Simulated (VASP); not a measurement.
## A series of single points on MgO2

System: MgO2 (R-3m, 3 atoms in the cell).
Method: Kohn-Sham DFT of a periodic cell, PBEsol, VASP PAW PBE potentials, recommended, no spin polarisation (VASP 6.6.1).

The 7 runs differ only in the geometry, by an even scaling of the cell at fixed fractional positions. The structure derives from a Materials Project entry.

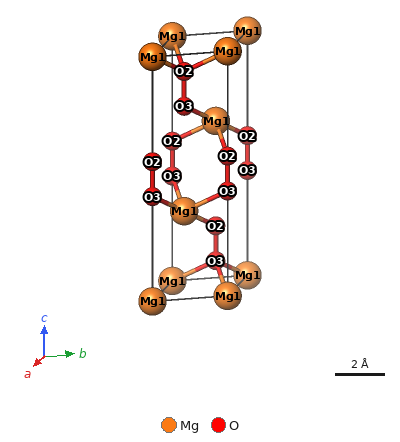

Figure 1. The structure of run 4 (ball-and-stick view of the cell 3 times as large as that of the calculation, set on its symmetry axes, seen slightly off an axis; atoms are numbered from 1 in the order of the input).

**INCAR of run 4**
```
PREC     = Accurate       # precision mode
ENCUT    = 520            # plane-wave cutoff, eV
EDIFF    = 1E-7           # SCF threshold, eV
ISMEAR   = -1             # smearing method
SIGMA    = 0.05           # smearing width, eV
LREAL    = F              # projectors in reciprocal space
LASPH    = T              # aspherical terms in the spheres
NELM     = 100            # most SCF steps
ALGO     = Normal         # electronic algorithm
ISIF     = 2              # what is computed and relaxed
LWAVE    = F              # write WAVECAR
LCHARG   = T              # write CHGCAR
GGA      = PS             # functional
LELF     = T              # ELF
LVHAR    = T            
NBANDS   = 14             # bands
```

**KPOINTS of run 4**
```
regular mesh
0
Gamma
  10 10 10
```

**POSCAR of run 4**
```
MgO2
1.0
    1.6047610160      0.9265092046      3.4939788749
   -1.6047610160      0.9265092046      3.4939788749
    0.0000000000     -1.8530184092      3.4939788749
Mg O
1 2
Direct
    0.0000000000      0.0000000000      0.0000000000
    0.5712140000      0.5712140000      0.5712140000
    0.4287860000      0.4287860000      0.4287860000
```

Command:
```bash
cat potpaw_PBE.64/Mg/POTCAR potpaw_PBE.64/O/POTCAR > POTCAR
mpirun -np 1 vasp_std > vasp.out
```

Lattice vectors (Å) and fractional positions of run 4:
```
   1.604761    0.926509    3.493979
  -1.604761    0.926509    3.493979
   0.000000   -1.853018    3.493979
Mg  0.000000  0.000000  0.000000
O   0.571214  0.571214  0.571214
O   0.428786  0.428786  0.428786
```

Run 6 has the same physical settings and fractional positions; its lattice vectors (Å) are:
```
   1.625879    0.938702    3.539958
  -1.625879    0.938702    3.539958
   0.000000   -1.877403    3.539958
```

**Results, with one run withheld**

```csv
run,volume per atom (Å³),"free energy per atom, from the lowest run given (meV)",pressure (GPa),gap on the mesh (eV)
1,9.766,2.93,3.58,2.59
2,9.974,0.00,0.40,2.46
3,10.182,0.98,−2.45,2.33
4,10.390,5.48,−5.02,2.21
5,10.598,13.14,−7.31,2.09
6,10.805,?,?,?
7,11.013,36.66,−11.23,1.87
```

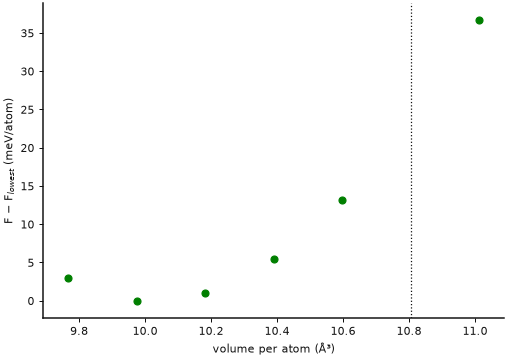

Figure 2. Free energy per atom of the runs given; the dotted line marks run 6.

Estimate the energy of run 6 from the others.

A cubic polynomial in V^(−2/3) (the Birch–Murnaghan form), fitted to the 6 runs given, misses them by under 0.01 meV per atom. With x = V^(−2/3) − 0.21114 Å⁻², it reads F = 3.2919 − 1708 x + 2.1445e+05 x² + 53391 x³ (meV per atom). At run 6 it gives 23.60 meV per atom, and the run itself gives 23.62. The slope of the fit gives a pressure −dF/dV of −9.11 GPa there, and the run prints −9.38 GPa. The two needn't agree exactly: the fit is approximate, and the printed stress carries an error of its own. The fit has its minimum at 10.023 Å³ per atom, where V d²F/dV² gives 141 GPa. Cell shape and fractional positions are held, so this is the stiffness under even scaling; the relaxed bulk modulus wasn't computed. The gap on the mesh goes, without turning, from 2.59 eV in run 1 to 1.87 eV in run 7; run 6 has 1.98 eV. These are gaps of this functional on this mesh, which can miss the band edges; they aren't the measured gap.

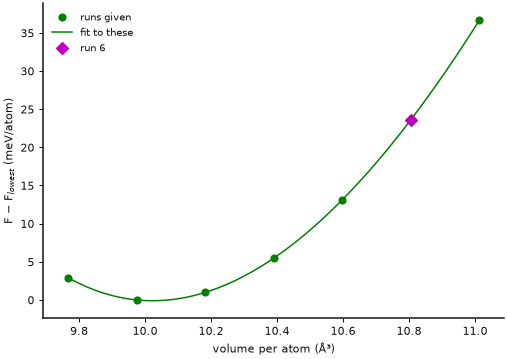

Figure 3. The fit and the withheld run.

**OSZICAR and lines of OUTCAR (run 6)**
```
N       E                     dE             d eps       ncg     rms          rms(c)
DAV:   1     0.456413668210E+02    0.45641E+02   -0.75047E+03  3568   0.907E+02
DAV:   2    -0.160420375737E+02   -0.61683E+02   -0.57348E+02  4288   0.194E+02
DAV:   3    -0.183929483015E+02   -0.23509E+01   -0.23444E+01  3770   0.364E+01
DAV:   4    -0.184021956854E+02   -0.92474E-02   -0.92470E-02  3974   0.262E+00
DAV:   5    -0.184022427043E+02   -0.47019E-04   -0.47019E-04  3794   0.177E-01    0.797E+00
DAV:   6    -0.172777077552E+02    0.11245E+01   -0.16920E+00  3416   0.108E+01    0.351E+00
DAV:   7    -0.171623913534E+02    0.11532E+00   -0.15112E-01  3554   0.334E+00    0.166E+00
DAV:   8    -0.171510608449E+02    0.11331E-01   -0.53788E-02  3380   0.216E+00    0.232E-01
DAV:   9    -0.171517460032E+02   -0.68516E-03   -0.10226E-02  3866   0.727E-01    0.935E-02
DAV:  10    -0.171517927420E+02   -0.46739E-04   -0.55952E-04  3566   0.217E-01    0.388E-02
DAV:  11    -0.171518261098E+02   -0.33368E-04   -0.78025E-05  3458   0.711E-02    0.756E-03
DAV:  12    -0.171518282868E+02   -0.21771E-05   -0.37453E-06  3920   0.150E-02    0.252E-03
DAV:  13    -0.171518285918E+02   -0.30497E-06   -0.28942E-07  3422   0.469E-03    0.705E-04
DAV:  14    -0.171518286069E+02   -0.15054E-07   -0.52954E-08  2952   0.195E-03
   1 F= -.17151829E+02 E0= -.17151829E+02  d E =-.119719E-09
[... from OUTCAR:]
  free energy    TOTEN  =       -17.15182861 eV
  energy without entropy =      -17.15182861  energy(sigma->0) =      -17.15182861
 E-fermi :   3.2510     XC(G=0): -10.2550     alpha+bet : -9.8948
  free  energy   TOTEN  =       -17.1518286069 eV
  energy  without entropy=      -17.1518286068  energy(sigma->0) =      -17.15182861
```

Wall time of the runs with 3 atoms in the input: PBEsol equation of state (6 runs), 43 to 47 s each; PBEsol single point, 47 s. They ran on one MPI rank of Intel Xeon Platinum 8488C (Sapphire Rapids). This isn't a like-for-like benchmark. The hosts were shared with other jobs.
